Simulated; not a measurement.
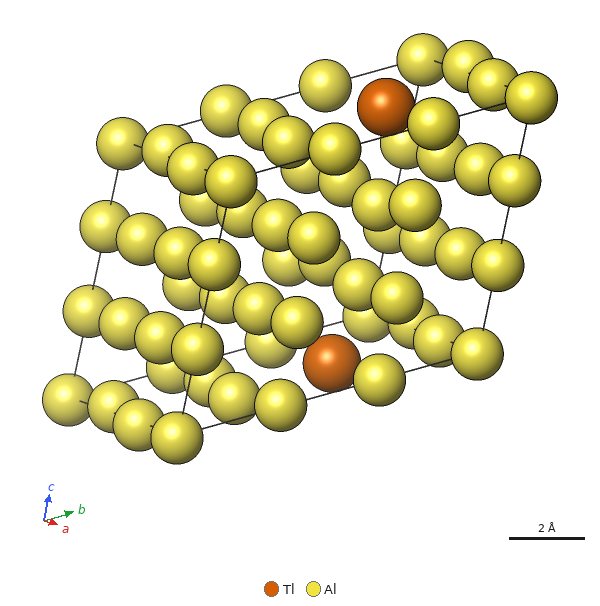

*The input geometry (spheres-only view of the cell of the calculation, seen slightly off an axis). An atom can appear more than once, as a periodic image.*

# Nudged elastic band of Al$_{25}$Tl (part 1 of 3)

Al$_{25}$Tl (defect cell, 26 atoms in the cell), computed with DFT PBE, scalar-relativistic, plane waves, PAW, no spin polarisation.

The structure derives from a Materials Project entry. It belongs to a series of runs on one base structure; here: climbing-image band for the jump of Tl by 1.22 A.

## Input file
```yaml
crystal:
  lattice:
    - [0.0, 6.0624313821, -6.0624313821]
    - [-6.0624313821, 0.0, -6.0624313821]
    - [-6.0624313821, 6.0624313821, 0.0]
  atoms:
    - { symbol: Tl, position: [0.5712841961, 0.6666666667, 0.0] }
    - { symbol: Al, position: [0.6829197913, 0.301695059, -0.0009308291] }
    - { symbol: Al, position: [0.0092226726, 0.6666666667, 0.0] }
    - { symbol: Al, position: [0.3384703198, 0.344005532, 0.0029998766] }
    - { symbol: Al, position: [0.6709297237, -0.0108020815, -0.0038561958] }
    - { symbol: Al, position: [-0.0103952203, 0.3441354148, 0.0038561958] }
    - { symbol: Al, position: [0.3170173545, 0.0316382743, 0.0009308291] }
    - { symbol: Al, position: [0.0188090617, -0.0106721987, -0.0029998766] }
    - { symbol: Al, position: [0.6709297237, 0.6628104709, 0.3225312518] }
    - { symbol: Al, position: [0.3170173545, 0.6675974958, 0.3649716077] }
    - { symbol: Al, position: [0.6701712708, 0.3275730381, 0.3390936286] }
    - { symbol: Al, position: [0.0188090617, 0.6636667901, 0.3226611346] }
    - { symbol: Al, position: [0.3398737162, 0.3353719634, 0.3312947033] }
    - { symbol: Al, position: [0.6720431582, -0.0001549031, 0.3331784303] }
    - { symbol: Al, position: [0.0034614934, 0.3348212861, 0.3318453806] }
    - { symbol: Al, position: [0.3321451268, 0.0031041547, 0.336437488] }
    - { symbol: Al, position: [0.0019931807, 0.0026916707, 0.336025004] }
    - { symbol: Al, position: [0.6829197913, 0.6657358375, 0.6350283923] }
    - { symbol: Al, position: [0.3384703198, 0.6696665433, 0.6773388654] }
    - { symbol: Al, position: [0.6740431887, 0.3306416626, 0.663974996] }
    - { symbol: Al, position: [-0.0103952203, 0.6705228625, 0.6774687482] }
    - { symbol: Al, position: [0.3384000187, 0.3334882364, 0.6668215697] }
    - { symbol: Al, position: [0.6701712708, 0.0057602952, 0.6609063714] }
    - { symbol: Al, position: [0.0050201029, 0.3302291786, 0.663562512] }
    - { symbol: Al, position: [0.3398737162, -0.0020386301, 0.6687052967] }
    - { symbol: Al, position: [0.0034614934, -0.0014879527, 0.6681546194] }
basis:
  ecutwfc: 420
  xc_grid: 2
kpoints:
  mp_grid: { grid: [3, 3, 3], shift: [0.0, 0.0, 0.0] }
hamiltonian:
  xc: pbe
scf:
  occupations: { method: gaussian, width: 0.1 }
output:
  forces: true
neb:
  images: 5
  f_tol: 0.05
  max_iterations: 70
  order_check: false
  final_atoms:
    - { symbol: Tl, position: [0.4287158163, 0.6666666667, 0.0] }
    - { symbol: Al, position: [0.6829826427, 0.3016950582, -0.000930829] }
    - { symbol: Al, position: [-0.0092226688, 0.6666666667, 0.0] }
    - { symbol: Al, position: [0.3290702751, 0.3441354198, 0.0038561947] }
    - { symbol: Al, position: [0.6615296857, -0.0106722018, -0.0029998766] }
    - { symbol: Al, position: [-0.0188090594, 0.3440055351, 0.0029998766] }
    - { symbol: Al, position: [0.3170802052, 0.0316382752, 0.000930829] }
    - { symbol: Al, position: [0.0103952229, -0.0108020865, -0.0038561947] }
    - { symbol: Al, position: [0.6615296857, 0.6636667901, 0.3226611316] }
    - { symbol: Al, position: [0.3170802052, 0.6675974956, 0.3649716085] }
    - { symbol: Al, position: [0.6601262771, 0.3353719617, 0.331294705] }
    - { symbol: Al, position: [0.0103952229, 0.662810472, 0.3225312468] }
    - { symbol: Al, position: [0.3298287217, 0.3275730358, 0.3390936308] }
    - { symbol: Al, position: [0.6615999789, -0.0001549018, 0.3331784315] }
    - { symbol: Al, position: [-0.0034614869, 0.3348212864, 0.3318453803] }
    - { symbol: Al, position: [0.3259568044, 0.0026916757, 0.336025009] }
    - { symbol: Al, position: [-0.0050200994, 0.0031041512, 0.3364374845] }
    - { symbol: Al, position: [0.6829826427, 0.6657358377, 0.6350283915] }
    - { symbol: Al, position: [0.3290702751, 0.6705228613, 0.6774687532] }
    - { symbol: Al, position: [0.6678548696, 0.3302291821, 0.6635625155] }
    - { symbol: Al, position: [-0.0188090594, 0.6696665433, 0.6773388684] }
    - { symbol: Al, position: [0.3279568419, 0.3334882351, 0.6668215685] }
    - { symbol: Al, position: [0.6601262771, -0.0020386283, 0.668705295] }
    - { symbol: Al, position: [-0.0019931776, 0.3306416576, 0.663974991] }
    - { symbol: Al, position: [0.3298287217, 0.0057602975, 0.6609063692] }
    - { symbol: Al, position: [-0.0034614869, -0.001487953, 0.6681546197] }
```

Run on 4 threads of Intel Xeon @ 2.90GHz (Ice Lake), 32 GiB of memory available, shared host.

Run as:
```bash
dft run input.yaml --threads 4 --pin off --max-ram 10240MiB --backend cpu --events-out ev --progress --plain --runs-dir out
```

## Output
```
Warning: neb: disabling space-group detection — the band's intermediate images generally break the endpoint symmetry, so no spatial operation reduces the k-mesh or symmetrises the density, except that a semilocal band can use its path's symmetry ahead of convergence; time reversal is kept, so that k and −k are solved as one point where they differ and the mesh holds both, and exact exchange and, on two spinor components, a DFT+U term hold to it where the run has them: on two components no moment then forms, and a state that bears one, which a typed moment (crystal.atoms[].spin; refused beside efield: under a hybrid functional) reaches, can lie lower, under hf by electronvolts; crystal.symmetry.detect: false (a key that needs symmetry detection or time reversal refuses this as the deck is read) with time_reversal: false beside it drops time reversal too
Engine: dft, x86_64-unknown-linux-gnu
Pseudopotentials: kind: paw
Pseudopotential: Tl, paw, valence charge 13, recommended cutoff 420 eV (normal), Tl.paw
Pseudopotential: Al, paw, valence charge 3, recommended cutoff 420 eV (normal), Al.paw
Functional definition: PBE
  parameter kappa = 0.804
  parameter beta = 0.06672455060314922
  exchange = pbe_x(kappa = kappa, mu = beta*pi^2/3)
  correlation = pbe_c(beta = beta)
parallel-image band execution: 2 concurrent image workers
NEB image 0
Crystal: 26 atoms, lattice volume = 445.626 Å³
Basis set: ecut = 420 eV, 8657 PW (Γ), exchange–correlation on 120×120×120 points (8 copies of the dense FFT grid, shifted against one another)
Bands: 70, of which v1, the nominal top of the filled ones, is band 44 counted from 1 (43 counted from 0)
Symmetry: 1 space group operations
k-points: 14 of 27 (time reversal used)
Non-local potential: Tl, projectors of the file, l = 0: 2, l = 1: 2, l = 2: 2, l = 3: 1
Non-local potential: Al, projectors of the file, l = 0: 2, l = 1: 2, l = 2: 1
PAW form: soft (Blöchl's): semilocal exchange-correlation on the pseudo side does not see the compensation charge
PAW one-centre angular grid: Tl, 590 points (default); XC on 64 Gauss nodes
PAW one-centre angular grid: Al, 110 points (default); XC on 64 Gauss nodes
Initial density: superposition of atomic densities (neutral atoms: chi_scale 0, normalization atom), corrected by the library's trained network
Initial wavefunctions: pseudopotential atomic-orbital guess
Functional: x = pbe(κ = 0.804, μ = 0.2195149727645171), c = pbe(β = 0.06672455060314922)
SCF iter   1: F=—  HF=-24879.254188 eV  |F-HF|=—  |Δ(HF+E_count)|=         —  Δρ=1.72e-3  dr2=4.23e-2  ethr=1.77e-3  ⟨swp⟩=8.0  Hψ=4936  notcnv=0  defer=9
preconditioner: auto → Kerker (q_TF=auto, 2.082 Å⁻¹)  [metal: Δε(μ)=0.067 eV  Ē_g=7.483 eV  σ=0.100 eV  W_gap=0.36  n_scr=64 (ndim 8)  ℏωp=16.5 eV  f_vac=0.000  D(μ)=15.81/eV (n_scr^D=112)]
SCF iter   2: F=—  HF=-24879.248765 eV  |F-HF|=—  |Δ(HF+E_count)|=   5.42e-3  Δρ=1.04e-3  dr2=1.42e-2  ethr=4.81e-5  ⟨swp⟩=1.7  Hψ=1148  notcnv=0  defer=15
SCF iter   3: F=—  HF=-24879.246189 eV  |F-HF|=—  |Δ(HF+E_count)|=   2.58e-3  Δρ=1.21e-4  dr2=1.89e-4  ethr=1.61e-5  ⟨swp⟩=2.1  Hψ=1092  notcnv=0  defer=15
SCF iter   4: F=—  HF=-24879.246170 eV  |F-HF|=—  |Δ(HF+E_count)|=   1.83e-5  Δρ=4.99e-5  dr2=2.72e-5  ethr=2.15e-7  ⟨swp⟩=2.4  Hψ=1479  notcnv=0  defer=15
SCF iter   5: F=—  HF=-24879.246369 eV  |F-HF|=—  |Δ(HF+E_count)|=   1.98e-4  Δρ=1.35e-5  dr2=2.21e-6  ethr=3.09e-8  ⟨swp⟩=2.3  Hψ=1365  notcnv=0  defer=15
SCF iter   6: F=—  HF=-24879.246368 eV  |F-HF|=—  |Δ(HF+E_count)|=   9.44e-8  Δρ=4.92e-6  dr2=2.42e-7  ethr=2.51e-9  ⟨swp⟩=2.0  Hψ=1378  notcnv=0  defer=15
SCF iter   7: F=-24879.246368 eV  HF=-24879.246368 eV  |F-HF|=1.89e-10  |Δ(HF+E_count)|=   2.28e-8  Δρ=1.36e-6  dr2=1.68e-8  ethr=1.14e-10  ⟨swp⟩=4.0  Hψ=2870  notcnv=0
SCF 1 converged in 7 iterations: F = -24879.246368 eV  dr2 = 1.68e-8
  greatest PAW one-centre occupation: 0.960 electrons in one spin orbital (limit 2), on the Tl atom at site 0 (counted from 0), in its partial waves of l = 2
NSCF: frozen V_eff on 14 k-points
NEB image 6
SCF iter   1: F=—  HF=-24879.254320 eV  |F-HF|=—  |Δ(HF+E_count)|=         —  Δρ=1.72e-3  dr2=4.23e-2  ethr=1.77e-3  ⟨swp⟩=8.0  Hψ=4851  notcnv=0  defer=10
SCF iter   2: F=—  HF=-24879.248772 eV  |F-HF|=—  |Δ(HF+E_count)|=   5.55e-3  Δρ=1.04e-3  dr2=1.42e-2  ethr=4.81e-5  ⟨swp⟩=1.9  Hψ=1156  notcnv=0  defer=15
SCF iter   3: F=—  HF=-24879.246187 eV  |F-HF|=—  |Δ(HF+E_count)|=   2.58e-3  Δρ=1.20e-4  dr2=1.86e-4  ethr=1.61e-5  ⟨swp⟩=2.1  Hψ=1097  notcnv=0  defer=15
SCF iter   4: F=—  HF=-24879.246161 eV  |F-HF|=—  |Δ(HF+E_count)|=   2.54e-5  Δρ=4.90e-5  dr2=2.64e-5  ethr=2.12e-7  ⟨swp⟩=2.4  Hψ=1478  notcnv=0  defer=15
SCF iter   5: F=—  HF=-24879.246369 eV  |F-HF|=—  |Δ(HF+E_count)|=   2.07e-4  Δρ=1.31e-5  dr2=2.15e-6  ethr=3.00e-8  ⟨swp⟩=2.4  Hψ=1347  notcnv=0  defer=15
SCF iter   6: F=—  HF=-24879.246368 eV  |F-HF|=—  |Δ(HF+E_count)|=   6.91e-8  Δρ=4.88e-6  dr2=2.32e-7  ethr=2.45e-9  ⟨swp⟩=2.0  Hψ=1378  notcnv=0  defer=15
SCF iter   7: F=-24879.246368 eV  HF=-24879.246368 eV  |F-HF|=7.82e-10  |Δ(HF+E_count)|=   1.82e-8  Δρ=1.34e-6  dr2=1.62e-8  ethr=1.14e-10  ⟨swp⟩=4.0  Hψ=2871  notcnv=0
SCF 2 converged in 7 iterations: F = -24879.246368 eV  dr2 = 1.62e-8
NSCF: frozen V_eff on 14 k-points
NEB end point (image 0): max|allowed force component| = 3.422e-3 eV/Å (the criterion of neb.relax_end_points is 1.000e-2)
NEB end point (image 6): max|allowed force component| = 3.422e-3 eV/Å (the criterion of neb.relax_end_points is 1.000e-2)
NEB image 1
SCF iter   1: F=—  HF=-24879.245276 eV  |F-HF|=—  |Δ(HF+E_count)|=         —  Δρ=1.69e-3  dr2=4.04e-2  ethr=1.77e-3  ⟨swp⟩=7.6  Hψ=4918  notcnv=0  defer=7
preconditioner: auto → Kerker (q_TF=auto, 2.082 Å⁻¹)  [metal: Δε(μ)=0.039 eV  Ē_g=7.490 eV  σ=0.100 eV  W_gap=0.22  n_scr=64 (ndim 8)  ℏωp=16.5 eV  f_vac=0.000  D(μ)=15.63/eV (n_scr^D=112)]
SCF iter   2: F=—  HF=-24879.240063 eV  |F-HF|=—  |Δ(HF+E_count)|=   5.21e-3  Δρ=1.02e-3  dr2=1.34e-2  ethr=4.59e-5  ⟨swp⟩=1.6  Hψ=1146  notcnv=0  defer=12
SCF iter   3: F=—  HF=-24879.237550 eV  |F-HF|=—  |Δ(HF+E_count)|=   2.51e-3  Δρ=1.18e-4  dr2=1.63e-4  ethr=1.52e-5  ⟨swp⟩=2.3  Hψ=1096  notcnv=0  defer=12
SCF iter   4: F=—  HF=-24879.237526 eV  |F-HF|=—  |Δ(HF+E_count)|=   2.41e-5  Δρ=4.30e-5  dr2=1.81e-5  ethr=1.85e-7  ⟨swp⟩=2.4  Hψ=1476  notcnv=0  defer=12
SCF iter   5: F=—  HF=-24879.237843 eV  |F-HF|=—  |Δ(HF+E_count)|=   3.17e-4  Δρ=1.16e-5  dr2=1.54e-6  ethr=2.06e-8  ⟨swp⟩=2.4  Hψ=1343  notcnv=0  defer=12
SCF iter   6: F=—  HF=-24879.237843 eV  |F-HF|=—  |Δ(HF+E_count)|=   1.53e-7  Δρ=3.88e-6  dr2=1.50e-7  ethr=1.75e-9  ⟨swp⟩=2.0  Hψ=1380  notcnv=0  defer=12
SCF iter   7: F=-24879.237843 eV  HF=-24879.237843 eV  |F-HF|=9.82e-10  |Δ(HF+E_count)|=   5.12e-9  Δρ=1.10e-6  dr2=1.13e-8  ethr=1.14e-10  ⟨swp⟩=4.0  Hψ=2852  notcnv=0
SCF 3 converged in 7 iterations: F = -24879.237843 eV  dr2 = 1.13e-8
  greatest PAW one-centre occupation: 0.961 electrons in one spin orbital (limit 2), on the Tl atom at site 0 (counted from 0), in its partial waves of l = 2
NEB image 2
SCF iter   1: F=—  HF=-24879.230694 eV  |F-HF|=—  |Δ(HF+E_count)|=         —  Δρ=1.68e-3  dr2=3.95e-2  ethr=1.77e-3  ⟨swp⟩=7.5  Hψ=4826  notcnv=0  defer=7
preconditioner: auto → Kerker (q_TF=auto, 2.082 Å⁻¹)  [metal: Δε(μ)=0.029 eV  Ē_g=7.492 eV  σ=0.100 eV  W_gap=0.16  n_scr=64 (ndim 8)  ℏωp=16.5 eV  f_vac=0.000  D(μ)=15.03/eV (n_scr^D=112)]
SCF iter   2: F=—  HF=-24879.225639 eV  |F-HF|=—  |Δ(HF+E_count)|=   5.06e-3  Δρ=1.01e-3  dr2=1.30e-2  ethr=4.49e-5  ⟨swp⟩=1.4  Hψ=1144  notcnv=0  defer=14
SCF iter   3: F=—  HF=-24879.223151 eV  |F-HF|=—  |Δ(HF+E_count)|=   2.49e-3  Δρ=1.15e-4  dr2=1.38e-4  ethr=1.47e-5  ⟨swp⟩=2.0  Hψ=1113  notcnv=0  defer=14
SCF iter   4: F=—  HF=-24879.223129 eV  |F-HF|=—  |Δ(HF+E_count)|=   2.18e-5  Δρ=3.82e-5  dr2=1.21e-5  ethr=1.57e-7  ⟨swp⟩=2.0  Hψ=1380  notcnv=0  defer=14
SCF iter   5: F=—  HF=-24879.223544 eV  |F-HF|=—  |Δ(HF+E_count)|=   4.15e-4  Δρ=1.03e-5  dr2=1.03e-6  ethr=1.37e-8  ⟨swp⟩=2.0  Hψ=1349  notcnv=0  defer=14
SCF iter   6: F=-24879.223543 eV  HF=-24879.223543 eV  |F-HF|=1.89e-8  |Δ(HF+E_count)|=   1.80e-7  Δρ=2.78e-6  dr2=7.31e-8  ethr=1.14e-10  ⟨swp⟩=4.1  Hψ=2919  notcnv=0
SCF 4 converged in 6 iterations: F = -24879.223543 eV  dr2 = 7.31e-8
NEB image 3
SCF iter   1: F=—  HF=-24879.223909 eV  |F-HF|=—  |Δ(HF+E_count)|=         —  Δρ=1.67e-3  dr2=3.82e-2  ethr=1.77e-3  ⟨swp⟩=7.4  Hψ=4822  notcnv=0  defer=7
preconditioner: auto → Kerker (q_TF=auto, 2.082 Å⁻¹)  [metal: Δε(μ)=0.006 eV  Ē_g=7.492 eV  σ=0.100 eV  W_gap=0.03  n_scr=64 (ndim 8)  ℏωp=16.5 eV  f_vac=0.000  D(μ)=14.85/eV (n_scr^D=112)]
SCF iter   2: F=—  HF=-24879.219010 eV  |F-HF|=—  |Δ(HF+E_count)|=   4.90e-3  Δρ=9.98e-4  dr2=1.25e-2  ethr=4.34e-5  ⟨swp⟩=1.4  Hψ=1140  notcnv=0  defer=16
SCF iter   3: F=—  HF=-24879.216605 eV  |F-HF|=—  |Δ(HF+E_count)|=   2.40e-3  Δρ=1.14e-4  dr2=1.27e-4  ethr=1.42e-5  ⟨swp⟩=2.0  Hψ=1135  notcnv=0  defer=16
SCF iter   4: F=—  HF=-24879.216586 eV  |F-HF|=—  |Δ(HF+E_count)|=   1.94e-5  Δρ=3.69e-5  dr2=1.05e-5  ethr=1.44e-7  ⟨swp⟩=2.1  Hψ=1389  notcnv=0  defer=16
SCF iter   5: F=—  HF=-24879.217036 eV  |F-HF|=—  |Δ(HF+E_count)|=   4.50e-4  Δρ=9.68e-6  dr2=8.24e-7  ethr=1.20e-8  ⟨swp⟩=2.1  Hψ=1353  notcnv=0  defer=16
SCF iter   6: F=-24879.217036 eV  HF=-24879.217036 eV  |F-HF|=9.25e-9  |Δ(HF+E_count)|=   1.81e-7  Δρ=2.06e-6  dr2=3.15e-8  ethr=1.14e-10  ⟨swp⟩=4.0  Hψ=2914  notcnv=0
SCF 5 converged in 6 iterations: F = -24879.217036 eV  dr2 = 3.15e-8
NEB image 4
SCF iter   1: F=—  HF=-24879.230699 eV  |F-HF|=—  |Δ(HF+E_count)|=         —  Δρ=1.68e-3  dr2=3.95e-2  ethr=1.77e-3  ⟨swp⟩=7.4  Hψ=4829  notcnv=0  defer=8
SCF iter   2: F=—  HF=-24879.225637 eV  |F-HF|=—  |Δ(HF+E_count)|=   5.06e-3  Δρ=1.01e-3  dr2=1.30e-2  ethr=4.49e-5  ⟨swp⟩=1.4  Hψ=1144  notcnv=0  defer=15
SCF iter   3: F=—  HF=-24879.223153 eV  |F-HF|=—  |Δ(HF+E_count)|=   2.48e-3  Δρ=1.16e-4  dr2=1.38e-4  ethr=1.47e-5  ⟨swp⟩=2.0  Hψ=1110  notcnv=0  defer=15
SCF iter   4: F=—  HF=-24879.223132 eV  |F-HF|=—  |Δ(HF+E_count)|=   2.04e-5  Δρ=3.82e-5  dr2=1.21e-5  ethr=1.57e-7  ⟨swp⟩=2.0  Hψ=1379  notcnv=0  defer=15
SCF iter   5: F=—  HF=-24879.223544 eV  |F-HF|=—  |Δ(HF+E_count)|=   4.11e-4  Δρ=1.03e-5  dr2=1.03e-6  ethr=1.38e-8  ⟨swp⟩=2.1  Hψ=1354  notcnv=0  defer=15
SCF iter   6: F=-24879.223543 eV  HF=-24879.223543 eV  |F-HF|=1.89e-8  |Δ(HF+E_count)|=   1.81e-7  Δρ=2.78e-6  dr2=7.33e-8  ethr=1.14e-10  ⟨swp⟩=4.0  Hψ=2917  notcnv=0
SCF 6 converged in 6 iterations: F = -24879.223543 eV  dr2 = 7.33e-8
NEB image 5
```
